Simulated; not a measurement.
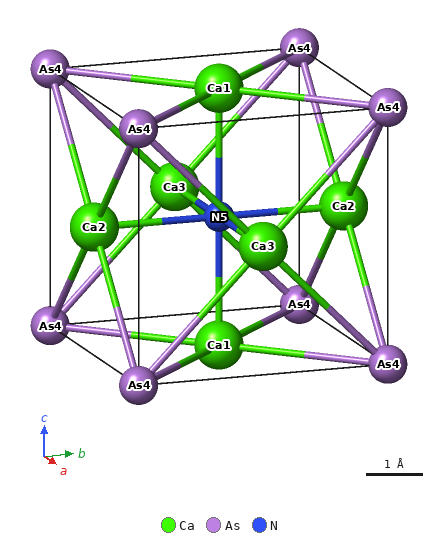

The structure (ball-and-stick view of the cell of the calculation, seen slightly off an axis; atoms are numbered from 1 in the order of the input).

**Run report: Ca₃AsN, single-point calculation**

The run: single-point calculation of Ca₃AsN (5 atoms in the cell). Method and program: DFT PBEsol, scalar-relativistic, plane waves, PAW, no spin polarisation.

The structure derives from a Materials Project entry. Figures and captions count atoms from 1; the log counts them from 0 in places.

### Log
```
Engine: dft, aarch64-unknown-linux-gnu
Pseudopotentials: kind: paw
Pseudopotential: Ca, paw, valence charge 10, recommended cutoff 420 eV (normal), Ca.paw
Pseudopotential: As, paw, valence charge 15, recommended cutoff 420 eV (normal), As.paw
Pseudopotential: N, paw, valence charge 5, recommended cutoff 420 eV (normal), N.paw
Functional definition: PBEsol
  exchange = pbesol_x
  correlation = pbesol_c
Crystal: 5 atoms, lattice volume = 107.233 Å³
Basis set: ecut = 420 eV, 2103 PW (Γ), exchange–correlation on 64×64×64 points (8 copies of the dense FFT grid, shifted against one another)
Bands: 30, of which v1, the nominal top of the filled ones, is band 25 counted from 1 (24 counted from 0)
Symmetry: 48 space group operations
Space group: Pm-3m (ITA 221), of the structure as read, at distance tolerance 4.8e-5 Å
k-points: 10 of 64
Non-local potential: Ca, projectors of the file, l = 0: 3, l = 1: 2, l = 2: 2
Non-local potential: As, projectors of the file, l = 0: 2, l = 1: 2, l = 2: 3, l = 3: 1
Non-local potential: N, projectors of the file, l = 0: 2, l = 1: 2, l = 2: 1
PAW form: soft (Blöchl's): semilocal exchange-correlation on the pseudo side does not see the compensation charge
PAW frozen core: Ca, regenerated for the run's functional, and the local potential with it (the file was generated under x = pbe(κ = 0.804, μ = 0.2195149727645171), c = pbe(β = 0.06672455060314922))
PAW frozen core: As, regenerated for the run's functional, and the local potential with it (the file was generated under x = pbe(κ = 0.804, μ = 0.2195149727645171), c = pbe(β = 0.06672455060314922))
PAW frozen core: N, regenerated for the run's functional, and the local potential with it (the file was generated under x = pbe(κ = 0.804, μ = 0.2195149727645171), c = pbe(β = 0.06672455060314922))
PAW one-centre angular grid: Ca, 110 points (default); XC on 64 Gauss nodes
PAW one-centre angular grid: As, 590 points (default); XC on 64 Gauss nodes
PAW one-centre angular grid: N, 110 points (default); XC on 64 Gauss nodes
Initial density: superposition of atomic densities (neutral atoms: chi_scale 0, normalization atom), corrected by the library's trained network
Initial wavefunctions: pseudopotential atomic-orbital guess
Functional: x = pbesol(κ = 0.804, μ = 0.12345679012345678), c = pbesol(β = 0.046)
SCF iter   1: F=—  HF=-10578.459441 eV  |F-HF|=—  |Δ(HF+E_count)|=         —  Δρ=6.54e-3  dr2=5.51e-2  ethr=1.77e-3  ⟨swp⟩=7.7  Hψ=1326  notcnv=0
preconditioner: auto → Resta (q_TF=auto, 2.403 Å⁻¹)  ε∞=5.7  [insulator: Δε(μ)=0.565 eV  Ē_g=6.605 eV  σ=0.100 eV  W_gap=1.00  n_scr=26 (ndim 8)  ℏωp=14.3 eV  f_vac=0.000  D(μ)=0.00/eV (n_scr^D=0)  ε∞_Penn≈5.7]
SCF iter   2: F=—  HF=-10578.447189 eV  |F-HF|=—  |Δ(HF+E_count)|=   1.23e-2  Δρ=2.02e-3  dr2=5.00e-3  ethr=1.10e-4  ⟨swp⟩=2.0  Hψ=467  notcnv=0
SCF iter   3: F=—  HF=-10578.446258 eV  |F-HF|=—  |Δ(HF+E_count)|=   9.31e-4  Δρ=9.72e-4  dr2=1.31e-3  ethr=1.00e-5  ⟨swp⟩=2.0  Hψ=367  notcnv=0
SCF iter   4: F=—  HF=-10578.446086 eV  |F-HF|=—  |Δ(HF+E_count)|=   1.72e-4  Δρ=4.44e-4  dr2=3.03e-4  ethr=2.62e-6  ⟨swp⟩=2.3  Hψ=514  notcnv=0
SCF iter   5: F=—  HF=-10578.446024 eV  |F-HF|=—  |Δ(HF+E_count)|=   6.20e-5  Δρ=1.26e-4  dr2=1.85e-5  ethr=6.06e-7  ⟨swp⟩=2.1  Hψ=506  notcnv=0
SCF iter   6: F=—  HF=-10578.446098 eV  |F-HF|=—  |Δ(HF+E_count)|=   7.46e-5  Δρ=2.89e-5  dr2=1.00e-6  ethr=3.70e-8  ⟨swp⟩=2.7  Hψ=524  notcnv=0
SCF iter   7: F=-10578.446099 eV  HF=-10578.446099 eV  |F-HF|=6.84e-9  |Δ(HF+E_count)|=   3.30e-7  Δρ=4.93e-6  dr2=2.27e-8  ethr=2.00e-10  ⟨swp⟩=6.7  Hψ=1327  notcnv=0
SCF 1 converged in 7 iterations: F = -10578.446099 eV  dr2 = 2.27e-8
  greatest PAW one-centre occupation: 0.999 electrons in one spin orbital (limit 2), on the As atom at site 3 (counted from 0), in its partial waves of l = 2
SCF converged after 7 iterations
Free energy (F): -10578.446099 eV
Harris-Foulkes:  -10578.446099 eV  (|F-HF|=6.84e-9)
Internal energy: -10578.446099 eV  (E = F + TS)
E sigma→0 (E₀):  -10578.446099 eV
Entropy (-TS):   -0.000000 eV (-0.000 meV/atom)
Fermi energy:    8.638218 eV
--- Per-component energies (eV) ---
  E_band       = -613.590186
  E_kinetic    = 1069.200625
  E_local      = -4061.688712  (includes V_loc(G=0)·N_el)
  E_nonlocal   = -428.283666
  E_hartree    = 1729.599097
  E_xc         = -547.390816
  E_vxc        = -668.592137  (∫ρ·V_xc dr)
  E_paw        = -4426.232587  (= ΣΔE_a)
  E_vpaw       = 16.579088  (= ΣTr[D̂ρ^β])
  E_aug_tail   = 0.000080  (compensation charges beyond the density's cutoff)
  E_ewald      = -3915.001030
  E_core_change = 1.350910  (= ΣΔE_core)
  E_smearing   = -0.000000  (= −TS)
  E_closure    = -0.000000  (closes the sum)
  Σ components = -10578.446099   (vs F -10578.446099, Δ=0.00e0)
--- Forces (eV/Å), atoms counted from 1 ---
  atom   1  Ca     0.00000000    -0.00000000    -0.00000000
  atom   2  Ca     0.00000000    -0.00000000     0.00000000
  atom   3  Ca     0.00000000     0.00000000    -0.00000000
  atom   4  As    -0.00000000     0.00000000     0.00000000
  atom   5  N     -0.00000000    -0.00000000     0.00000000
  max |Σ_I F_I| component: 1.01e-28 eV/Å
--- Stress (GPa, compression-positive) ---
       -1.855769       0.000000       0.000000
        0.000000      -1.855769      -0.000000
        0.000000       0.000000      -1.855769
  P = ⅓ Tr σ = -1.8558 GPa (-18.558 kbar)
--- Band table (eV; the first three rows and the last of 10) ---
  k-point 0: bands = ["-31.7347", "-31.6290", "-31.6290", "-26.1479", "-26.1479", "-26.1479", "-26.1467", "-26.1467", "-13.0715", "-13.0715", "-13.0715", "-12.8583", "-12.8583", "-12.8583", "-12.5610", "-12.5610", "-12.5610", "-4.0086", "-1.4590", "6.9873", "6.9873", "6.9873", "8.2967", "8.2967", "8.2967", "8.9740", "8.9740", "9.3922", "9.9738", "9.9738"]
  k-point 1: bands = ["-31.7211", "-31.6423", "-31.6289", "-26.1480", "-26.1480", "-26.1479", "-26.1467", "-26.1466", "-13.0359", "-13.0359", "-13.0320", "-12.8717", "-12.8717", "-12.8635", "-12.6476", "-12.5840", "-12.5840", "-3.7968", "-1.3473", "5.9867", "6.9450", "6.9883", "6.9883", "7.7124", "7.7124", "9.4249", "9.6799", "10.2040", "11.0285", "11.0285"]
  k-point 2: bands = ["-31.6993", "-31.6638", "-31.6287", "-26.1480", "-26.1480", "-26.1479", "-26.1467", "-26.1466", "-12.9837", "-12.9837", "-12.9621", "-12.9007", "-12.9007", "-12.8688", "-12.7638", "-12.6081", "-12.6081", "-3.5715", "-1.2299", "5.3143", "6.1563", "7.0832", "7.0832", "7.2431", "7.2431", "10.0858", "10.5156", "10.5547", "11.5665", "11.8641"]
  k-point 9: bands = ["-31.6630", "-31.6630", "-31.6630", "-26.1479", "-26.1479", "-26.1479", "-26.1465", "-26.1465", "-13.3031", "-13.0964", "-13.0964", "-13.0964", "-12.7196", "-12.7196", "-12.7196", "-12.4610", "-12.4610", "-2.7766", "-1.1211", "5.5407", "5.5407", "5.5407", "6.4797", "6.4797", "6.4797", "10.6650", "10.6650", "10.6650", "11.6562", "11.9776"]
```

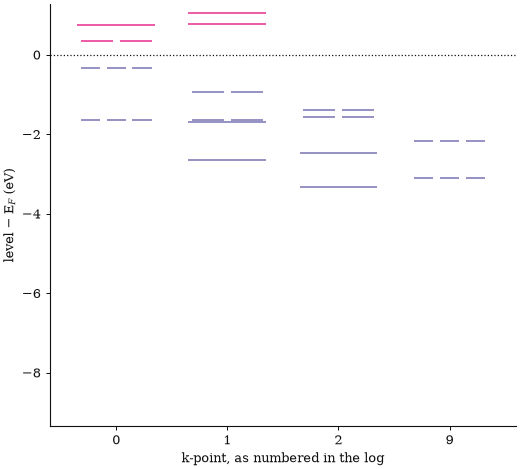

Kohn–Sham levels near the Fermi level (dotted) at the few k-points that the log prints; levels within 0.02 eV of each other stand side by side. Among these points the highest filled and lowest empty levels are 0.68 eV apart, which is the gap on the mesh.

This output came from the following input.

### The input
```yaml
crystal:
  lattice:
    - [4.75089971, 0.0, 0.0]
    - [0.0, 4.75089971, 0.0]
    - [0.0, 0.0, 4.75089971]
  atoms:
    - { symbol: Ca, position: [0.5, 0.5, 0.0] }
    - { symbol: Ca, position: [0.5, 0.0, 0.5] }
    - { symbol: Ca, position: [0.0, 0.5, 0.5] }
    - { symbol: As, position: [0.0, 0.0, 0.0] }
    - { symbol: "N", position: [0.5, 0.5, 0.5] }
basis:
  ecutwfc: 420
kpoints:
  mp_grid: { grid: [4, 4, 4] }
hamiltonian:
  xc: pbesol
scf:
  occupations: { method: gaussian, width: 0.1 }
output:
  forces: true
  stress: true
  eigenvalues: true
```

Launched with:
```bash
dft run input.yaml --threads 1 --pin off --max-ram 1228MiB --backend cpu --events-out ev --progress --plain --runs-dir out
```

### Results in brief

```tsv
quantity	value
outcome	converged
space group (tolerance 0.01 Å)	Pm-3m (221)
electrons treated	50
free energy	−10578.4461 eV
Fermi energy	8.638 eV
gap on the k-point mesh	0.68 eV
pressure	−1.86 GPa
largest force (length of the vector)	under 0.001 eV/Å
hardware	1 thread of an Arm (aarch64) CPU, shared host
wall time	2.5 s
peak memory	0.34 GiB
```
